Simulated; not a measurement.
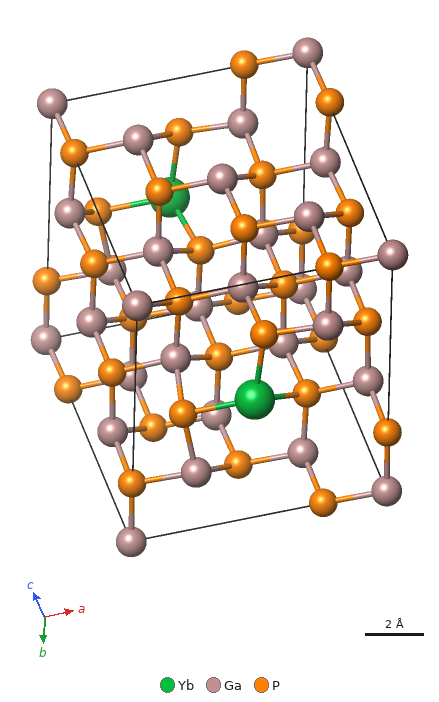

Figure 1. The input geometry (ball-and-stick view of the cell of the calculation, seen at an oblique angle). An atom can appear more than once, as a periodic image. Near neighbours in the periodic cell (some may lie outside the picture): Yb has 4 P at 2.68 Å; Ga has 4 P at 2.34 to 2.39 Å; P has 3 Ga at 2.34 to 2.36 Å and 1 Yb at 2.68 Å; P has 4 Ga at 2.36 to 2.39 Å.

Run report: YbGa15P16 (charge −1), geometry relaxation (part 1 of 3)

System: YbGa15P16 (defect cell, 32 atoms in the cell, total charge −1).
Method: DFT PBE+U, scalar-relativistic, plane waves, PAW, Ueff = 6 eV on Yb f, no spin polarisation.

The structure derives from a Materials Project entry. It belongs to a series of runs on one base structure; here: Yb_Ga, charge -1, atoms relaxed at the host's cell.

**Output**
```
Warning: the atoms were moved onto the symmetric positions of the space group found under crystal.symmetry.tolerance 1.0e-5 (fractional; no operation is sought that the atoms, as they stand in a round, miss by more than twice it, and no atom is moved by as much as it), and the run uses the moved positions. Before a round's move an operation carried an atom to 7.44e-5 Å from where it should land, the largest such distance. Atom 0 (counting from 0) moved farthest, by 4.28e-5 Å; the longest move in fractions of the cell, of whichever atom, is 0.74 of the tolerance, in 1 round. To run the atoms as typed, lower crystal.symmetry.tolerance until the operations that they miss are no longer found, or set crystal.symmetry.detect: false (a key that needs symmetry detection or time reversal refuses this as the deck is read). The positions used, in the order of the run's atom list: position: [0.47249025856666665, 0.5, -1.4145450219146816e-18]; position: [0.5037038372833333, 0.75025544955, 0.7458845560833334]; position: [0.49936003616666663, -0.001551031783333336, 0.4984489682166667]; position: [0.75309179435, 0.24630490485000003, 1.218160433093772e-17]; position: [0.5037038372833333, 0.24588455608333337, 0.25025544955]; position: [0.75309179435, 0.5, 0.74630490485]; position: [0.7578192812, 0.7541154439166666, 0.5043708934666666]; position: [0.0009110679500000063, 0.0015510317833333394, 4.3626537827451146e-17]; position: [0.7578192812, 0.00437089346666672, 0.25411544391666663]; position: [-0.01102336040000001, 0.23963486748333335, 0.7396348674833333]; position: [0.0009110679500000063, 0.5, 0.5015510317833334]; position: [0.24934177211666667, 0.7603651325166667, -1.430712763295398e-17]; position: [0.006786889500000034, 0.75369509515, 0.25369509515]; position: [0.2534483877333333, -0.00437089346666667, 0.74974455045]; position: [0.2534483877333333, 0.24974455045000002, 0.4956291065333333]; position: [0.24934177211666667, 0.5, 0.26036513251666665]; position: [0.19171202646666669, 0.5, -2.0695767758501134e-17]; position: [0.2517016751833333, 0.74593641885, 0.7473128592166667]; position: [0.25474636740000006, 0.0020622352333333482, 0.5020622352333334]; position: [0.5030850748, 0.2304078029666667, -1.0058516248644817e-20]; position: [0.2517016751833333, 0.2473128592166667, 0.24593641884999998]; position: [0.5030850748, 0.5, 0.7304078029666666]; position: [0.5043888159666666, 0.7526871407833333, 0.4986235596333333]; position: [0.7526841321666667, -0.0020622352333332927, 6.6440734987035285e-18]; position: [0.5043888159666666, -0.0013764403666666153, 0.2526871407833333]; position: [0.7453633623333333, 0.24736088326666666, 0.7473608832666666]; position: [0.7526841321666667, 0.5, 0.4979377647666666]; position: [-0.001997520933333341, 0.7526391167333334, -1.1679737309689547e-17]; position: [0.7726772718333333, 0.7695921970333334, 0.2695921970333333]; position: [0.005765256333333333, 0.0013764403666667007, 0.7540635811499999]; position: [0.005765256333333333, 0.25406358115, 0.5013764403666666]; position: [-0.0019975209333332926, 0.5, 0.2526391167333334];
Yb: projections on atomic orbitals take those of the free atom [Kr 4d10] 4f14 5s2 5p6 5d0 6s2, of charge +0.00 (hamiltonian.pseudopotentials.projection_atoms); the dataset's partial waves leave at most 1.5e-4 of an orbital's norm unspanned inside its sphere
Ga: projections on atomic orbitals take those of the free atom [Ar] 3d10 4s2 4p1, of charge +0.00 (hamiltonian.pseudopotentials.projection_atoms); the dataset's partial waves leave at most 1.1e-6 of an orbital's norm unspanned inside its sphere
P: projections on atomic orbitals take those of the free atom [Ne] 3s2 3p3, of charge +0.00 (hamiltonian.pseudopotentials.projection_atoms); the dataset's partial waves leave at most 1.0e-7 of an orbital's norm unspanned inside its sphere
Engine: dft, aarch64-unknown-linux-gnu
Pseudopotentials: kind: paw
Pseudopotential: Yb, paw, valence charge 24, recommended cutoff 420 eV (normal), Yb.paw
Pseudopotential: Ga, paw, valence charge 13, recommended cutoff 420 eV (normal), Ga.paw
Pseudopotential: P, paw, valence charge 5, recommended cutoff 420 eV (normal), P.paw
Functional definition: PBE
  parameter kappa = 0.804
  parameter beta = 0.06672455060314922
  exchange = pbe_x(kappa = kappa, mu = beta*pi^2/3)
  correlation = pbe_c(beta = beta)
Crystal: 32 atoms, lattice volume = 667.359 Å³
Basis set: ecut = 420 eV, 13067 PW (Γ), exchange–correlation on 128×128×128 points (8 copies of the dense FFT grid, shifted against one another)
Bands: 182, of which v1, the nominal top of the filled ones, is band 150 counted from 1 (149 counted from 0)
Symmetry: 6 space group operations
Space group: R3m (ITA 160), of the structure as read, at distance tolerance 8.7e-5 Å
k-points: 2 of 8 (time reversal used)
Non-local potential: Yb, projectors of the file, l = 0: 3, l = 1: 2, l = 2: 2, l = 3: 3
Non-local potential: Ga, projectors of the file, l = 0: 2, l = 1: 2, l = 2: 3, l = 3: 1
Non-local potential: P, projectors of the file, l = 0: 2, l = 1: 2, l = 2: 2
PAW form: soft (Blöchl's): semilocal exchange-correlation on the pseudo side does not see the compensation charge
PAW one-centre angular grid: Yb, 590 points (default); XC on 64 Gauss nodes
PAW one-centre angular grid: Ga, 590 points (default); XC on 64 Gauss nodes
PAW one-centre angular grid: P, 110 points (default); XC on 64 Gauss nodes
Initial density: superposition of atomic densities (chi_scale 0.1, normalization cell, long waves of neutral atoms scaled as one to the charged cell's electrons under a Hubbard term (reshape's long-wave potential 0.07 eV rms, cloud 2.29 Å wide))
Initial wavefunctions: pseudopotential atomic-orbital guess
Functional: x = pbe(κ = 0.804, μ = 0.2195149727645171), c = pbe(β = 0.06672455060314922)
SCF iter   1: F=—  HF=-82639.563239 eV  |F-HF|=—  |Δ(HF+E_count)|=         —  Δρ=4.11e-2  dr2=1.38e1  ethr=3.10e-3  ⟨swp⟩=7.0  Hψ=1444  notcnv=0  defer=2
preconditioner: auto → Resta (q_TF=auto, 2.388 Å⁻¹)  ε∞=4.7  [insulator: Δε(μ)=2.026 eV  Ē_g=12.985 eV  σ=0.020 eV  W_gap=1.00  n_scr=140 (ndim 8)  ℏωp=24.8 eV  f_vac=0.000  D(μ)=0.00/eV (n_scr^D=0)  ε∞_Penn≈4.7]
SCF iter   2: F=—  HF=-82636.784268 eV  |F-HF|=—  |Δ(HF+E_count)|=    2.78e0  Δρ=2.34e-2  dr2=3.41e0  ethr=3.10e-3  ⟨swp⟩=3.0  Hψ=632  notcnv=0  defer=55
SCF iter   3: F=—  HF=-82636.842204 eV  |F-HF|=—  |Δ(HF+E_count)|=   5.79e-2  Δρ=1.35e-2  dr2=1.08e0  ethr=1.14e-3  ⟨swp⟩=3.5  Hψ=679  notcnv=0  defer=55
SCF iter   4: F=—  HF=-82636.367568 eV  |F-HF|=—  |Δ(HF+E_count)|=   4.75e-1  Δρ=6.02e-3  dr2=2.22e-1  ethr=3.61e-4  ⟨swp⟩=5.5  Hψ=804  notcnv=0  defer=49
SCF iter   5: F=—  HF=-82636.305494 eV  |F-HF|=—  |Δ(HF+E_count)|=   6.21e-2  Δρ=2.73e-3  dr2=6.21e-2  ethr=7.39e-5  ⟨swp⟩=3.0  Hψ=909  notcnv=0  defer=49
SCF iter   6: F=—  HF=-82636.314411 eV  |F-HF|=—  |Δ(HF+E_count)|=   8.92e-3  Δρ=8.85e-4  dr2=8.03e-3  ethr=2.07e-5  ⟨swp⟩=2.0  Hψ=735  notcnv=0  defer=49
SCF iter   7: F=—  HF=-82636.321954 eV  |F-HF|=—  |Δ(HF+E_count)|=   7.54e-3  Δρ=3.67e-4  dr2=1.10e-3  ethr=2.68e-6  ⟨swp⟩=2.0  Hψ=630  notcnv=0  defer=49
SCF iter   8: F=—  HF=-82636.323674 eV  |F-HF|=—  |Δ(HF+E_count)|=   1.72e-3  Δρ=7.13e-5  dr2=4.01e-5  ethr=3.68e-7  ⟨swp⟩=2.0  Hψ=615  notcnv=0  defer=49
SCF iter   9: F=-82636.323728 eV  HF=-82636.323730 eV  |F-HF|=1.87e-6  |Δ(HF+E_count)|=   5.53e-5  Δρ=3.51e-5  dr2=7.48e-6  ethr=7.50e-9  ⟨swp⟩=24.5  Hψ=4807  notcnv=0
SCF 1 converged in 9 iterations: F = -82636.323728 eV  dr2 = 7.48e-6
  greatest PAW one-centre occupation: 0.996 electrons in one spin orbital (limit 2), on the Yb atom at site 0 (counted from 0), in its partial waves of l = 0
relax step   1: F+E_penalty+E_count = -82636.32372772 eV  Δ(F+E_penalty+E_count) = +0.000e0 eV  max|allowed force component| = 3.721e-1 eV/Å  Δτ_max = 0.0000 Å  (9 SCF iters, dr2 threshold 2.25e-5 eV, accepted)
Initial density: handed on by an earlier stage of this run
Initial wavefunctions: those handed on with the density
iter 1 solved again at ethr=6.68e-6 eV; its pass at ethr=3.10e-3 eV (dr2=2.01e-2 eV) is discarded
SCF iter   1: F=—  HF=-82636.381057 eV  |F-HF|=—  |Δ(HF+E_count)|=         —  Δρ=2.05e-3  dr2=2.05e-2  ethr=6.68e-6  ⟨swp⟩=3.0  Hψ=1271  notcnv=0  defer=45
preconditioner: auto → Resta (q_TF=auto, 2.388 Å⁻¹)  ε∞=4.4  [insulator: Δε(μ)=1.709 eV  Ē_g=13.431 eV  σ=0.020 eV  W_gap=1.00  n_scr=140 (ndim 8)  ℏωp=24.8 eV  f_vac=0.009  D(μ)=0.00/eV (n_scr^D=0)  ε∞_Penn≈4.4]
SCF iter   2: F=—  HF=-82636.378749 eV  |F-HF|=—  |Δ(HF+E_count)|=   2.31e-3  Δρ=1.11e-3  dr2=5.53e-3  ethr=6.68e-6  ⟨swp⟩=2.0  Hψ=502  notcnv=0  defer=45
SCF iter   3: F=—  HF=-82636.380566 eV  |F-HF|=—  |Δ(HF+E_count)|=   1.82e-3  Δρ=8.97e-4  dr2=4.47e-3  ethr=1.84e-6  ⟨swp⟩=3.5  Hψ=949  notcnv=0  defer=45
SCF iter   4: F=—  HF=-82636.378671 eV  |F-HF|=—  |Δ(HF+E_count)|=   1.89e-3  Δρ=1.59e-4  dr2=1.51e-4  ethr=1.49e-6  ⟨swp⟩=3.0  Hψ=749  notcnv=0  defer=45
SCF iter   5: F=—  HF=-82636.378679 eV  |F-HF|=—  |Δ(HF+E_count)|=   8.15e-6  Δρ=4.78e-5  dr2=1.35e-5  ethr=5.03e-8  ⟨swp⟩=3.0  Hψ=632  notcnv=0  defer=45
SCF iter   6: F=-82636.378687 eV  HF=-82636.378688 eV  |F-HF|=7.32e-7  |Δ(HF+E_count)|=   8.24e-6  Δρ=1.99e-5  dr2=2.49e-6  ethr=2.88e-9  ⟨swp⟩=22.5  Hψ=4256  notcnv=0
SCF 2 converged in 6 iterations: F = -82636.378687 eV  dr2 = 2.49e-6
relax step   2: F+E_penalty+E_count = -82636.37868683 eV  Δ(F+E_penalty+E_count) = -5.496e-2 eV  max|allowed force component| = 1.859e-1 eV/Å  Δτ_max = 0.0967 Å  (6 SCF iters, dr2 threshold 8.65e-6 eV, accepted)
SCF iter   1: F=—  HF=-82636.425834 eV  |F-HF|=—  |Δ(HF+E_count)|=         —  Δρ=4.38e-3  dr2=7.31e-2  ethr=2.99e-4  ⟨swp⟩=6.0  Hψ=1048  notcnv=0  defer=47
preconditioner: auto → Resta (q_TF=auto, 2.388 Å⁻¹)  ε∞=4.4  [insulator: Δε(μ)=1.805 eV  Ē_g=13.432 eV  σ=0.020 eV  W_gap=1.00  n_scr=140 (ndim 8)  ℏωp=24.8 eV  f_vac=0.010  D(μ)=0.00/eV (n_scr^D=0)  ε∞_Penn≈4.4]
SCF iter   2: F=—  HF=-82636.418717 eV  |F-HF|=—  |Δ(HF+E_count)|=   7.12e-3  Δρ=2.43e-3  dr2=2.22e-2  ethr=2.44e-5  ⟨swp⟩=2.0  Hψ=736  notcnv=0  defer=47
SCF iter   3: F=—  HF=-82636.427990 eV  |F-HF|=—  |Δ(HF+E_count)|=   9.27e-3  Δρ=1.75e-3  dr2=1.72e-2  ethr=7.42e-6  ⟨swp⟩=3.0  Hψ=948  notcnv=0  defer=47
SCF iter   4: F=—  HF=-82636.419334 eV  |F-HF|=—  |Δ(HF+E_count)|=   8.66e-3  Δρ=3.24e-4  dr2=6.86e-4  ethr=5.75e-6  ⟨swp⟩=3.0  Hψ=752  notcnv=0  defer=47
SCF iter   5: F=—  HF=-82636.419683 eV  |F-HF|=—  |Δ(HF+E_count)|=   3.49e-4  Δρ=1.04e-4  dr2=6.99e-5  ethr=2.29e-7  ⟨swp⟩=2.5  Hψ=619  notcnv=0  defer=47
SCF iter   6: F=—  HF=-82636.419725 eV  |F-HF|=—  |Δ(HF+E_count)|=   4.25e-5  Δρ=4.43e-5  dr2=1.58e-5  ethr=2.33e-8  ⟨swp⟩=2.0  Hψ=617  notcnv=0  defer=47
SCF iter   7: F=—  HF=-82636.419736 eV  |F-HF|=—  |Δ(HF+E_count)|=   1.05e-5  Δρ=1.94e-5  dr2=3.17e-6  ethr=5.25e-9  ⟨swp⟩=2.0  Hψ=616  notcnv=0  defer=47
SCF iter   8: F=-82636.419738 eV  HF=-82636.419738 eV  |F-HF|=8.68e-8  |Δ(HF+E_count)|=   2.10e-6  Δρ=6.71e-6  dr2=2.47e-7  ethr=7.20e-10  ⟨swp⟩=20.5  Hψ=4085  notcnv=0
SCF 3 converged in 8 iterations: F = -82636.419738 eV  dr2 = 2.47e-7
relax step   3: F+E_penalty+E_count = -82636.41973806 eV  Δ(F+E_penalty+E_count) = -4.105e-2 eV  max|allowed force component| = 3.761e-2 eV/Å  Δτ_max = 0.1722 Å  (8 SCF iters, dr2 threshold 2.16e-6 eV, accepted)
SCF iter   1: F=—  HF=-82636.421412 eV  |F-HF|=—  |Δ(HF+E_count)|=         —  Δρ=6.18e-4  dr2=1.73e-3  ethr=4.33e-6  ⟨swp⟩=4.0  Hψ=825  notcnv=0  defer=47
preconditioner: auto → Resta (q_TF=auto, 2.388 Å⁻¹)  ε∞=4.4  [insulator: Δε(μ)=1.823 eV  Ē_g=13.429 eV  σ=0.020 eV  W_gap=1.00  n_scr=140 (ndim 8)  ℏωp=24.8 eV  f_vac=0.009  D(μ)=0.00/eV (n_scr^D=0)  ε∞_Penn≈4.4]
SCF iter   2: F=—  HF=-82636.421200 eV  |F-HF|=—  |Δ(HF+E_count)|=   2.12e-4  Δρ=3.33e-4  dr2=4.65e-4  ethr=5.78e-7  ⟨swp⟩=2.0  Hψ=720  notcnv=0  defer=47
SCF iter   3: F=—  HF=-82636.421444 eV  |F-HF|=—  |Δ(HF+E_count)|=   2.44e-4  Δρ=3.18e-4  dr2=5.59e-4  ethr=1.55e-7  ⟨swp⟩=3.0  Hψ=780  notcnv=0  defer=47  recentre
SCF iter   4: F=—  HF=-82636.421186 eV  |F-HF|=—  |Δ(HF+E_count)|=   2.58e-4  Δρ=4.98e-5  dr2=1.66e-5  ethr=1.55e-7  ⟨swp⟩=3.0  Hψ=636  notcnv=0  defer=47
SCF iter   5: F=—  HF=-82636.421452 eV  |F-HF|=—  |Δ(HF+E_count)|=   2.66e-4  Δρ=1.34e-5  dr2=1.02e-6  ethr=5.55e-9  ⟨swp⟩=3.0  Hψ=625  notcnv=0  defer=47
SCF iter   6: F=—  HF=-82636.421453 eV  |F-HF|=—  |Δ(HF+E_count)|=   6.63e-7  Δρ=5.93e-6  dr2=2.90e-7  ethr=3.39e-10  ⟨swp⟩=2.0  Hψ=617  notcnv=0  defer=47
SCF iter   7: F=-82636.421453 eV  HF=-82636.421453 eV  |F-HF|=1.41e-8  |Δ(HF+E_count)|=   1.34e-7  Δρ=2.21e-6  dr2=4.51e-8  ethr=3.33e-11  ⟨swp⟩=19.0  Hψ=3264  notcnv=0
SCF 4 converged in 7 iterations: F = -82636.421453 eV  dr2 = 4.51e-8
relax step   4: F+E_penalty+E_count = -82636.42145279 eV  Δ(F+E_penalty+E_count) = -1.715e-3 eV  max|allowed force component| = 2.578e-3 eV/Å  Δτ_max = 0.0255 Å  (7 SCF iters, accepted)
```

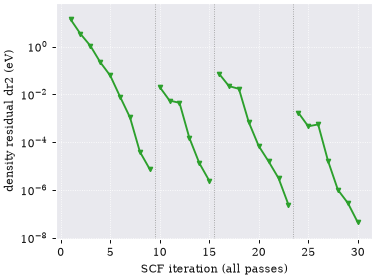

Figure 2. Convergence of the self-consistent field: density residual dr2 against the SCF iteration. The dotted lines part the SCF passes of the relaxation: geometry steps, rejected trials and re-solves on a re-selected basis. The passes take 9, 6, 8 and 7 iterations.

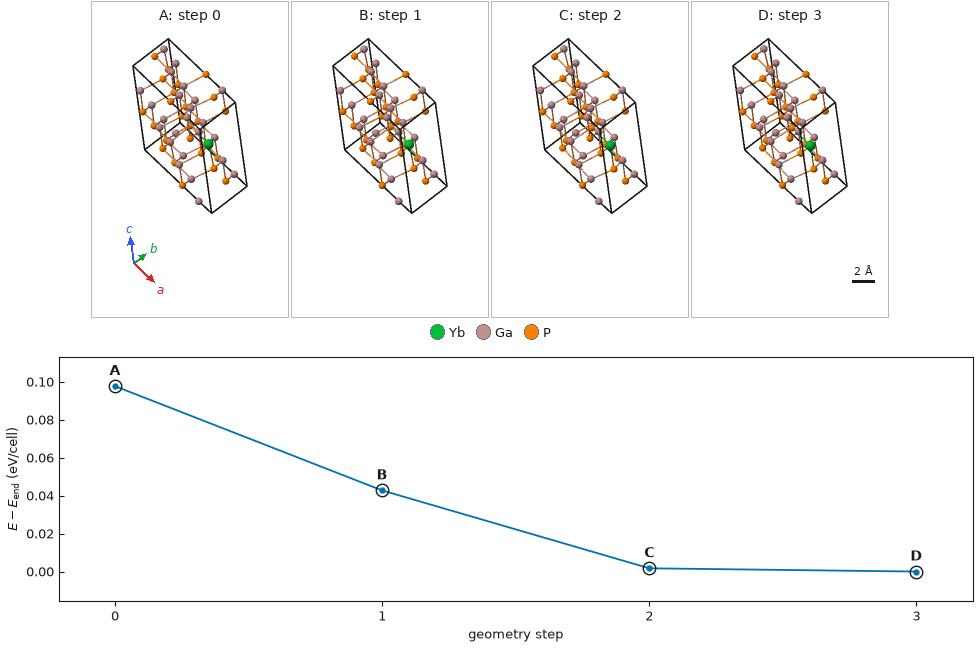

Figure 3. Frames of the relaxation (ball-and-stick view of the cell of the calculation (origin shifted), seen slightly off an axis) above the curves, on which the letters mark them (the first geometry is step 0 here and step 1 in the log).

The PBE+U relaxation behind this (32 atoms in its input) took 35 s on 8 threads of Arm Neoverse V2, with a peak memory of 1.6 GiB. Command: `dft run input.yaml --threads 8 --pin off --max-ram 16384MiB --backend cpu --events-out ev --progress --plain --runs-dir out`. The machine was shared, and the program was a development build.
